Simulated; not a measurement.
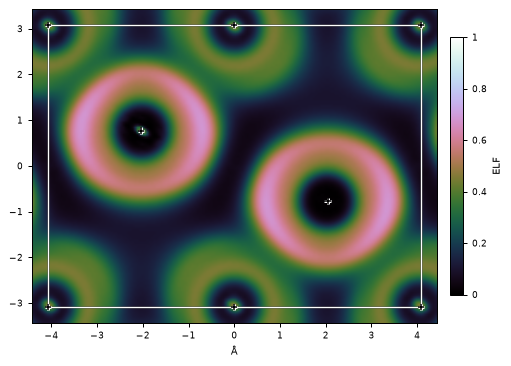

The electron localisation function on a plane through atoms (crosses mark nuclei in the plane).

Method: DFT PBEsol, scalar-relativistic, plane waves, PAW.

Candidates:
A. Bi2Te, a = 8.16 Å, b = 8.16 Å, c = 6.16 Å, α = 90.00°, β = 90.00°, γ = 90.00°. Space group I4₁/amd; a cell that goes back to a database of computed crystals (as listed there, or changed since), not necessarily the ambient phase.
B. W (slab), a = 3.15 Å, b = 3.15 Å, c = 23.31 Å, α = 90.00°, β = 90.00°, γ = 90.00°. Relaxed with some atoms or directions held in place (force components of up to 1.4 eV/Å remain).

**Which candidate gave the map?**

Candidate A: Bi2Te on the (010) plane of the conventional cell, which holds Bi and Te. Bi–Te (3.08 Å): the ELF peaks at about 0.65 in the valence shell of Te, 1.2 Å from its nucleus, and drops to about 0.30 between the two atoms.

Of two timed runs behind this (inputs of 5 to 6 atoms), the shorter needed 55 s of wall time and the longer 73 s, on 1 to 2 threads of Intel Xeon Platinum 8175M (Skylake/Cascade Lake) or Intel Xeon Platinum 8259CL (Skylake/Cascade Lake). The hosts were shared with other jobs. The program was a development build.
